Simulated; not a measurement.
## Run report: ZnO, single-point calculation

System: ZnO (36 atoms in the cell).
Method: DFT PBE, scalar-relativistic, plane waves, PAW, no spin polarisation.

The structure derives from a Materials Project entry. It belongs to a series of runs on one base structure; here: the perfect crystal in a cell of 36 atoms.

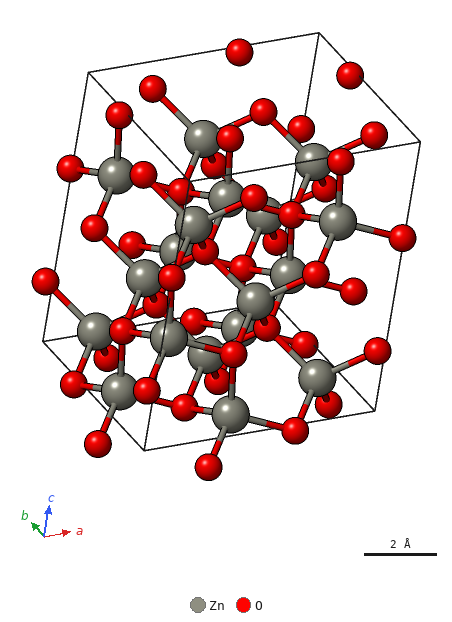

Fig. 1: The input geometry (ball-and-stick view of the cell of the calculation, seen at an oblique angle; bonded neighbours outside the cell are drawn too).

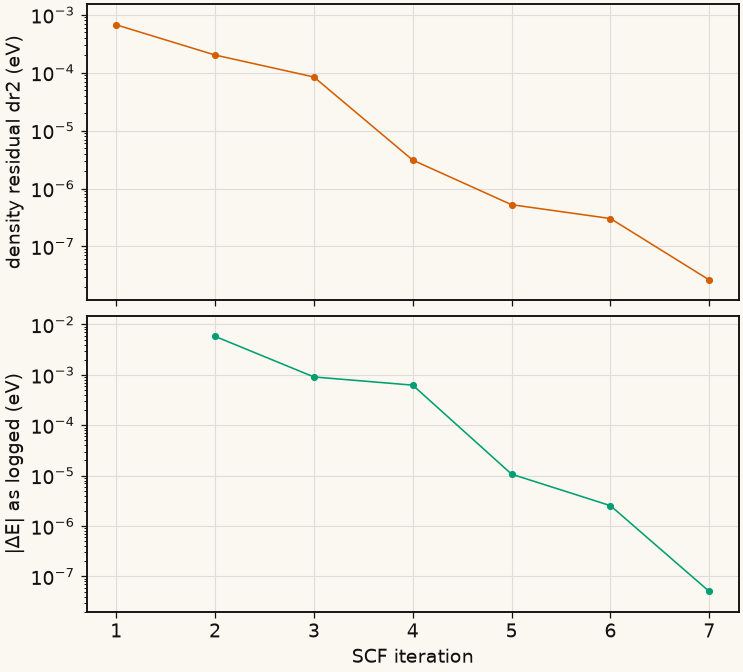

Fig. 2: Convergence of the self-consistent field: density residual dr2 and size of the energy change against the SCF iteration. The residual falls at every step.

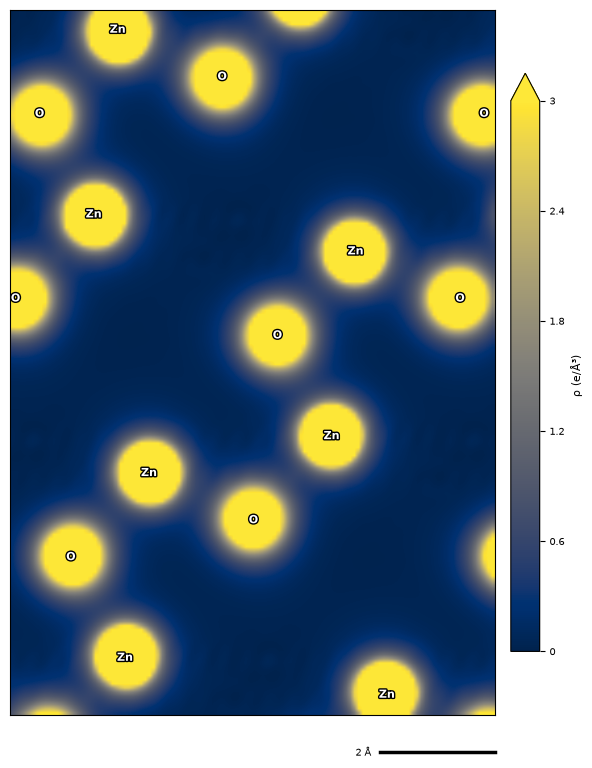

Fig. 3: Valence electron density on the (11̄0) plane of the calculation cell. Atoms in the plane: Zn and O. Zn–O (2.01 Å): ρ is about 0.56 e/Å³ halfway. The density dies away to nearly zero in the voids. The plotted fields are those of the smooth pseudo-waves, so they aren't physical inside the PAW spheres.

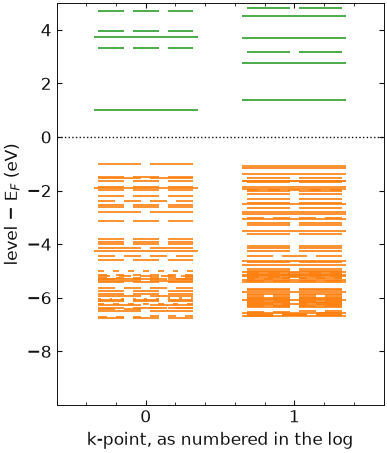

Fig. 4: Kohn–Sham levels near the Fermi level (dotted) at the few k-points that the log prints; levels within 0.02 eV of each other stand side by side. Among these points the highest filled and lowest empty levels are 1.98 eV apart, which is the gap on the mesh.

The input that produced these results follows, with the program's output.

Input file:
```yaml
crystal:
  lattice:
    - [-1.0e-10, -5.680065669, -5.2931776513]
    - [-4.9190811645, 2.8400328345, -5.2931776513]
    - [4.9190811645, 2.8400328344, -5.2931776513]
  atoms:
    - { symbol: Zn, position: [0.388688156, 0.0553548227, 0.0553548227] }
    - { symbol: Zn, position: [0.0553548227, 0.388688156, 0.0553548227] }
    - { symbol: Zn, position: [0.388688156, 0.7220214894, 0.388688156] }
    - { symbol: Zn, position: [0.388688156, 0.388688156, 0.7220214894] }
    - { symbol: Zn, position: [0.0553548227, 0.0553548227, 0.388688156] }
    - { symbol: Zn, position: [0.7220214894, 0.7220214894, 0.0553548227] }
    - { symbol: Zn, position: [0.7220214894, 0.388688156, 0.388688156] }
    - { symbol: Zn, position: [0.0553548227, 0.7220214894, 0.7220214894] }
    - { symbol: Zn, position: [0.7220214894, 0.0553548227, 0.7220214894] }
    - { symbol: Zn, position: [0.4442437116, 0.4442437116, 0.1109103782] }
    - { symbol: Zn, position: [0.1109103782, 0.7775770449, 0.1109103782] }
    - { symbol: Zn, position: [0.4442437116, 0.1109103782, 0.4442437116] }
    - { symbol: Zn, position: [0.4442437116, 0.7775770449, 0.7775770449] }
    - { symbol: Zn, position: [0.1109103782, 0.4442437116, 0.4442437116] }
    - { symbol: Zn, position: [0.7775770449, 0.1109103782, 0.1109103782] }
    - { symbol: Zn, position: [0.7775770449, 0.7775770449, 0.4442437116] }
    - { symbol: Zn, position: [0.1109103782, 0.1109103782, 0.7775770449] }
    - { symbol: Zn, position: [0.7775770449, 0.4442437116, 0.7775770449] }
    - { symbol: O, position: [0.2623196218, 0.9289862884, 0.9289862884] }
    - { symbol: O, position: [0.9289862884, 0.2623196218, 0.9289862884] }
    - { symbol: O, position: [0.2623196218, 0.5956529551, 0.2623196218] }
    - { symbol: O, position: [0.2623196218, 0.2623196218, 0.5956529551] }
    - { symbol: O, position: [0.9289862884, 0.9289862884, 0.2623196218] }
    - { symbol: O, position: [0.5956529551, 0.5956529551, 0.9289862884] }
    - { symbol: O, position: [0.5956529551, 0.2623196218, 0.2623196218] }
    - { symbol: O, position: [0.9289862884, 0.5956529551, 0.5956529551] }
    - { symbol: O, position: [0.5956529551, 0.9289862884, 0.5956529551] }
    - { symbol: O, position: [0.3178751773, 0.3178751773, 0.984541844] }
    - { symbol: O, position: [0.984541844, 0.6512085106, 0.984541844] }
    - { symbol: O, position: [0.3178751773, 0.984541844, 0.3178751773] }
    - { symbol: O, position: [0.3178751773, 0.6512085106, 0.6512085106] }
    - { symbol: O, position: [0.984541844, 0.3178751773, 0.3178751773] }
    - { symbol: O, position: [0.6512085106, 0.984541844, 0.984541844] }
    - { symbol: O, position: [0.6512085106, 0.6512085106, 0.3178751773] }
    - { symbol: O, position: [0.984541844, 0.984541844, 0.6512085106] }
    - { symbol: O, position: [0.6512085106, 0.3178751773, 0.6512085106] }
basis:
  ecutwfc: 420
  xc_grid: 2
kpoints:
  mp_grid: { grid: [2, 2, 2], shift: [0.5, 0.5, 0.5] }
hamiltonian:
  xc: pbe
scf:
  occupations: { method: gaussian, width: 0.02 }
output:
  forces: true
  stress: true
  eigenvalues: true
  write_density: true
  write_potential: true
  elf: true
  volumetric_format: npy
```

Launch command:
```bash
dft run input.yaml --threads 8 --pin off --max-ram 16384MiB --backend cpu --events-out ev --progress --plain --runs-dir out
```

Output:
```
Engine: dft, aarch64-unknown-linux-gnu
Pseudopotentials: kind: paw
Pseudopotential: Zn, paw, valence charge 12, recommended cutoff 420 eV (normal), Zn.paw
Pseudopotential: O, paw, valence charge 6, recommended cutoff 420 eV (normal), O.paw
Functional definition: PBE
  parameter kappa = 0.804
  parameter beta = 0.06672455060314922
  exchange = pbe_x(kappa = kappa, mu = beta*pi^2/3)
  correlation = pbe_c(beta = beta)
Crystal: 36 atoms, lattice volume = 443.685 Å³
Basis set: ecut = 420 eV, 8645 PW (Γ), exchange–correlation on 108×108×108 points (8 copies of the dense FFT grid, shifted against one another)
Bands: 198, of which v1, the nominal top of the filled ones, is band 162 counted from 1 (161 counted from 0)
Symmetry: 54 space group operations
Space group: P63mc (ITA 186), of the structure as read, at distance tolerance 7.6e-5 Å
k-points: 2 of 8 (time reversal used)
Non-local potential: Zn, projectors of the file, l = 0: 2, l = 1: 2, l = 2: 3, l = 3: 1
Non-local potential: O, projectors of the file, l = 0: 2, l = 1: 2, l = 2: 1
PAW form: soft (Blöchl's): semilocal exchange-correlation on the pseudo side does not see the compensation charge
PAW one-centre angular grid: Zn, 590 points (default); XC on 64 Gauss nodes
PAW one-centre angular grid: O, 110 points (default); XC on 64 Gauss nodes
Initial density: superposition of atomic densities (neutral atoms: chi_scale 0, normalization atom), corrected by the library's trained network
Initial wavefunctions: pseudopotential atomic-orbital guess
Functional: x = pbe(κ = 0.804, μ = 0.2195149727645171), c = pbe(β = 0.06672455060314922)
SCF iter   1: F=—  HF=-69963.245523 eV  |F-HF|=—  |Δ(HF+E_count)|=         —  Δρ=6.30e-4  dr2=6.71e-4  ethr=1.77e-3  ⟨swp⟩=5.0  Hψ=1517  notcnv=0  defer=6
preconditioner: auto → Resta (q_TF=auto, 2.589 Å⁻¹)  ε∞=7.5  [insulator: Δε(μ)=1.982 eV  Ē_g=12.416 eV  σ=0.020 eV  W_gap=1.00  n_scr=130 (ndim 8)  ℏωp=31.7 eV  f_vac=0.041  D(μ)=0.00/eV (n_scr^D=0)  ε∞_Penn≈7.5]
SCF iter   2: F=—  HF=-69963.251331 eV  |F-HF|=—  |Δ(HF+E_count)|=   5.81e-3  Δρ=3.73e-4  dr2=2.02e-4  ethr=2.07e-7  ⟨swp⟩=3.0  Hψ=982  notcnv=0  defer=58
SCF iter   3: F=—  HF=-69963.252240 eV  |F-HF|=—  |Δ(HF+E_count)|=   9.09e-4  Δρ=2.04e-4  dr2=8.43e-5  ethr=6.22e-8  ⟨swp⟩=2.0  Hψ=643  notcnv=0  defer=58
SCF iter   4: F=—  HF=-69963.252865 eV  |F-HF|=—  |Δ(HF+E_count)|=   6.25e-4  Δρ=3.32e-5  dr2=3.09e-6  ethr=2.60e-8  ⟨swp⟩=2.0  Hψ=651  notcnv=0  defer=58
SCF iter   5: F=—  HF=-69963.252876 eV  |F-HF|=—  |Δ(HF+E_count)|=   1.07e-5  Δρ=1.45e-5  dr2=5.25e-7  ethr=9.54e-10  ⟨swp⟩=2.0  Hψ=653  notcnv=0  defer=58
SCF iter   6: F=—  HF=-69963.252878 eV  |F-HF|=—  |Δ(HF+E_count)|=   2.54e-6  Δρ=9.54e-6  dr2=3.03e-7  ethr=3.09e-11  ⟨swp⟩=15.5  Hψ=3621  notcnv=0
SCF iter   7: F=-69963.252878 eV  HF=-69963.252878 eV  |F-HF|=3.96e-9  |Δ(HF+E_count)|=   5.03e-8  Δρ=2.39e-6  dr2=2.63e-8  ethr=3.09e-11  ⟨swp⟩=6.0  Hψ=2581  notcnv=0
SCF 1 converged in 7 iterations: F = -69963.252878 eV  dr2 = 2.63e-8
  greatest PAW one-centre occupation: 0.987 electrons in one spin orbital (limit 2), on the Zn atom at site 17 (counted from 0), in its partial waves of l = 2
SCF converged after 7 iterations
Free energy (F): -69963.252878 eV
Harris-Foulkes:  -69963.252878 eV  (|F-HF|=3.96e-9)
Internal energy: -69963.252878 eV  (E = F + TS)
E sigma→0 (E₀):  -69963.252878 eV
Fermi energy:    7.592529 eV
--- Per-component energies (eV) ---
  E_band       = 458.354421
  E_kinetic    = 5490.327961
  E_local      = -36503.048114  (includes V_loc(G=0)·N_el)
  E_nonlocal   = 12017.354161
  E_hartree    = 14986.994066
  E_xc         = -3773.727125
  E_vxc        = -2600.692071  (∫ρ·V_xc dr)
  E_paw        = -35826.158944  (= ΣΔE_a)
  E_vpaw       = -7919.622378  (= ΣTr[D̂ρ^β])
  E_aug_tail   = 0.037438  (compensation charges beyond the density's cutoff)
  E_ewald      = -26355.032322
  E_smearing   = -0.000000  (= −TS)
  E_closure    = 0.000000  (closes the sum)
  Σ components = -69963.252878   (vs F -69963.252878, Δ=0.00e0)
--- Forces (eV/Å), atoms counted from 1 ---
  atom   1  Zn     0.00000000     0.00000000     0.00154719
  atom   2  Zn     0.00000000     0.00000000     0.00154719
  atom   3  Zn     0.00000000     0.00000000     0.00154719
  atom   4  Zn     0.00000000     0.00000000     0.00154719
  atom   5  Zn     0.00000000     0.00000000     0.00154719
  atom   6  Zn     0.00000000     0.00000000     0.00154719
  atom   7  Zn     0.00000000     0.00000000     0.00154719
  atom   8  Zn     0.00000000     0.00000000     0.00154719
  atom   9  Zn     0.00000000     0.00000000     0.00154719
  atom  10  Zn     0.00000000     0.00000000     0.00129265
  atom  11  Zn     0.00000000     0.00000000     0.00129265
  atom  12  Zn     0.00000000     0.00000000     0.00129265
  atom  13  Zn     0.00000000     0.00000000     0.00129265
  atom  14  Zn     0.00000000     0.00000000     0.00129265
  atom  15  Zn     0.00000000     0.00000000     0.00129265
  atom  16  Zn     0.00000000     0.00000000     0.00129265
  atom  17  Zn     0.00000000     0.00000000     0.00129265
  atom  18  Zn     0.00000000     0.00000000     0.00129265
  atom  19  O     -0.00000000    -0.00000000    -0.00329831
  atom  20  O     -0.00000000    -0.00000000    -0.00329831
  atom  21  O     -0.00000000    -0.00000000    -0.00329831
  atom  22  O     -0.00000000    -0.00000000    -0.00329831
  atom  23  O     -0.00000000    -0.00000000    -0.00329831
  atom  24  O     -0.00000000    -0.00000000    -0.00329831
  atom  25  O     -0.00000000    -0.00000000    -0.00329831
  atom  26  O     -0.00000000    -0.00000000    -0.00329831
  atom  27  O     -0.00000000    -0.00000000    -0.00329831
  atom  28  O      0.00000000     0.00000000     0.00043840
  atom  29  O      0.00000000     0.00000000     0.00043840
  atom  30  O      0.00000000     0.00000000     0.00043840
  atom  31  O      0.00000000     0.00000000     0.00043840
  atom  32  O      0.00000000     0.00000000     0.00043840
  atom  33  O      0.00000000     0.00000000     0.00043840
  atom  34  O      0.00000000     0.00000000     0.00043840
  atom  35  O      0.00000000     0.00000000     0.00043840
  atom  36  O      0.00000000     0.00000000     0.00043840
  max |Σ_I F_I| component: 1.81e-4 eV/Å
--- Stress (GPa, compression-positive) ---
        0.045874       0.000000      -0.000000
        0.000000       0.045874      -0.000000
       -0.000000      -0.000000      -0.010082
  P = ⅓ Tr σ = 0.0272 GPa (0.272 kbar)
--- Band table (eV) ---
  k-point 0: bands = ["-11.0002", "-10.6429", "-10.6429", "-10.6429", "-10.5271", "-10.5046", "-10.5046", "-10.5046", "-10.4051", "-10.4051", "-10.4051", "-10.2984", "-10.2984", "-10.2977", "-10.2977", "-10.2726", "-10.2726", "-10.2726", "0.8219", "0.8219", "0.8219", "0.8871", "0.8871", "0.8871", "0.9047", "0.9047", "0.9047", "1.1120", "1.1138", "1.1795", "1.1795", "1.1977", "1.1977", "1.2162", "1.2162", "1.2162", "1.3069", "1.3069", "1.3494", "1.3494",
      "1.3495", "1.3495", "1.3683", "1.3683", "1.3683", "1.4798", "1.4798", "1.4798", "1.5168", "1.5168", "1.5168", "1.5602", "1.5602", "1.5602", "1.5610", "1.5610", "1.5610", "1.5750", "1.5750", "1.5750", "1.6763", "1.6763", "1.7291", "1.7291", "1.7291", "1.8345", "1.8345", "1.8345", "1.9450", "1.9450", "1.9452", "1.9452", "2.1736", "2.1736", "2.1736", "2.2071", "2.2071", "2.2759", "2.2759", "2.2823",
      "2.2823", "2.3103", "2.3103", "2.3103", "2.3418", "2.3418", "2.3418", "2.3588", "2.3588", "2.3588", "2.3968", "2.3968", "2.3968", "2.4127", "2.4127", "2.4425", "2.4425", "2.4425", "2.4565", "2.4565", "2.4565", "2.5868", "2.5868", "2.5869", "2.5869", "2.6058", "2.6058", "2.6058", "3.0005", "3.0005", "3.0005", "3.1532", "3.1532", "3.1532", "3.1532", "3.3310", "3.4375", "3.4375", "3.5843", "3.5843",
      "3.5843", "3.6709", "3.6709", "3.6709", "3.7992", "3.7992", "3.7992", "4.4655", "4.4655", "4.4655", "4.7844", "4.7844", "4.9678", "4.9678", "4.9678", "5.0609", "5.0609", "5.0609", "5.2063", "5.2063", "5.2067", "5.2067", "5.4078", "5.4078", "5.4078", "5.6313", "5.6313", "5.6313", "5.6755", "5.7119", "5.7119", "5.7119", "5.9348", "5.9348", "5.9348", "6.0711", "6.0711", "6.1134", "6.1134", "6.1134",
      "6.6018", "6.6018", "8.5831", "10.9001", "10.9001", "10.9001", "11.3161", "11.5492", "11.5492", "11.5492", "12.3089", "12.3089", "12.3089", "13.9187", "13.9187", "13.9187", "14.3022", "14.3022", "14.3025", "14.3025", "14.4938", "14.4938", "14.7178", "14.7178", "14.7178", "14.7685", "14.7685", "15.2585", "15.3758", "15.3758", "15.3758", "15.4148", "15.4148", "15.4148", "15.5487", "15.5487", "15.5487", "16.2722"]
  k-point 1: bands = ["-10.9472", "-10.7423", "-10.6676", "-10.6676", "-10.5891", "-10.4583", "-10.4583", "-10.4215", "-10.3758", "-10.3755", "-10.3755", "-10.3514", "-10.3514", "-10.3193", "-10.3193", "-10.2760", "-10.2491", "-10.2491", "0.8977", "0.9249", "0.9414", "0.9414", "0.9537", "0.9558", "0.9558", "1.0012", "1.0012", "1.0163", "1.0295", "1.0663", "1.0663", "1.0815", "1.0815", "1.2429", "1.2525", "1.2983", "1.2983", "1.2998", "1.3016", "1.3344",
      "1.3417", "1.3576", "1.3609", "1.3609", "1.3908", "1.3908", "1.4289", "1.4289", "1.4554", "1.4616", "1.4668", "1.4668", "1.5138", "1.5533", "1.5533", "1.5773", "1.5773", "1.6181", "1.6181", "1.6350", "1.6350", "1.7042", "1.7042", "1.7121", "1.7121", "1.7383", "1.7390", "1.8148", "1.8670", "1.8670", "1.9211", "1.9211", "2.1920", "2.2134", "2.2134", "2.2210", "2.2210", "2.2418", "2.3079", "2.3079",
      "2.3135", "2.3135", "2.3181", "2.3243", "2.3397", "2.3397", "2.3732", "2.3732", "2.3773", "2.3885", "2.3918", "2.4027", "2.4281", "2.4281", "2.4384", "2.4504", "2.4870", "2.4870", "2.5156", "2.5156", "2.5156", "2.5188", "2.5188", "2.5423", "2.5785", "2.5785", "2.6796", "2.6796", "2.8051", "2.9186", "2.9186", "2.9639", "3.1659", "3.1670", "3.1670", "3.3365", "3.3365", "3.4595", "3.4595", "3.5246",
      "3.5246", "3.9792", "3.9792", "4.1005", "4.3203", "4.3203", "4.3767", "4.3767", "4.5511", "4.5783", "4.5783", "4.5797", "4.5797", "4.7043", "4.7926", "4.9504", "4.9504", "5.0765", "5.1194", "5.1194", "5.2864", "5.2864", "5.4607", "5.4607", "5.5595", "5.5734", "5.6224", "5.6245", "5.6245", "5.6250", "5.6250", "5.6428", "5.7353", "5.9108", "5.9108", "5.9350", "5.9683", "6.0498", "6.0498", "6.2011",
      "6.4350", "6.5132", "8.9918", "10.3399", "10.7716", "10.7716", "11.2824", "12.1171", "12.4118", "12.4118", "12.6617", "12.6617", "12.7224", "13.1264", "13.1264", "13.1690", "13.1704", "13.1704", "14.2035", "14.2035", "14.5752", "14.6901", "14.6901", "14.8532", "15.0689", "15.0951", "15.0951", "15.1155", "15.1155", "15.2220", "15.2220", "15.2909", "15.2909", "16.0173", "16.1412", "16.1412", "16.6863", "16.6863"]
```

Summary:

- outcome: converged
- space group (tolerance 0.01 Å): P6₃mc (186)
- electrons treated: 324
- free energy: −69963.2529 eV
- Fermi energy: 7.593 eV
- gap on the k-point mesh: 1.98 eV
- pressure: 0.03 GPa
- largest force (length of the vector): 0.003 eV/Å
- hardware: 8 threads of Arm Neoverse V1, 24 GiB of memory available, shared host
- wall time: 9.2 s (CPU time 61 s)
- peak memory: 1.2 GiB
